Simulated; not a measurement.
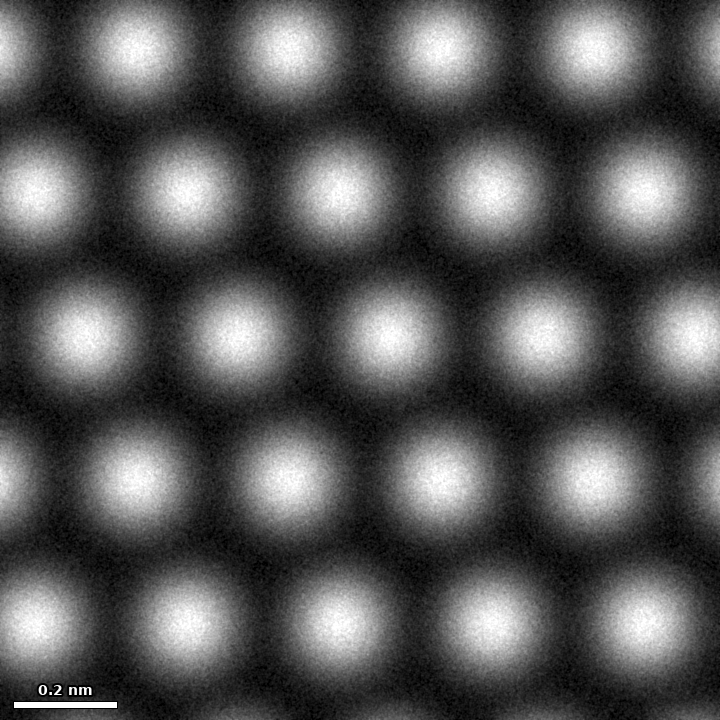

An image along [110] of one of the structures below (computed or model cells, partly hypothetical, each in its standard cell). Simulation: incoherent imaging, intensity Z^1.8 per atom, probe width 1.30 Å, thin sample. The display is stretched by a gamma of 0.65; percentages refer to the linear signal. Shot noise was added.

A. Te
Space group Pm-3n (No. 223). a = 6.160 Å, b = 6.160 Å, c = 6.160 Å, α = 90.00°, β = 90.00°, γ = 90.00°
```json
{"atom": "Te", "site": "2a", "symmetry": "m-3.", "x": "0.0000", "y": "0.0000", "z": "0.0000"}
{"atom": "Te", "site": "6c", "symmetry": "-4m.2", "x": "0.2500", "y": "0.0000", "z": "0.5000"}
```

B. Te
Space group Fm-3m (No. 225). a = 4.839 Å, b = 4.839 Å, c = 4.839 Å, α = 90.00°, β = 90.00°, γ = 90.00°
| atom | site | symmetry | x | y | z |
| --- | --- | --- | --- | --- | --- |
| Te | 4a | m-3m | 0.0000 | 0.0000 | 0.0000 |

C. Ti
Space group Pm-3n (No. 223). a = 5.044 Å, b = 5.044 Å, c = 5.044 Å, α = 90.00°, β = 90.00°, γ = 90.00°
```
atom  site  symmetry       x       y       z
  Ti    2a      m-3.  0.0000  0.0000  0.0000
  Ti    6c     -4m.2  0.2500  0.0000  0.5000
```

D. Te
Space group P3_121 (No. 152). a = 4.297 Å, b = 4.297 Å, c = 5.904 Å, α = 90.00°, β = 90.00°, γ = 120.00°
```csv
atom,site,symmetry,x,y,z
Te,3a,.2.,0.2855,0.0000,0.3333
```

Which of them gives this image?

Answer. B, Te. Along [110] the projected cells are A 3.08 × 4.36 Å, 90°; B 2.96 × 2.96 Å, 109°; C 2.52 × 3.57 Å, 90°; D 3.72 × 5.90 Å, 90°. The image repeats as B does.

Structure B: the geometry given to an electronic-structure calculation, possibly off equilibrium; the starting structure was generated, so it need not be a known form of this composition.

Run times: 4 timed runs behind this took 6.7 to 23 s of wall time each, on 1 to 2 threads (processor not recorded). The program was a development build.
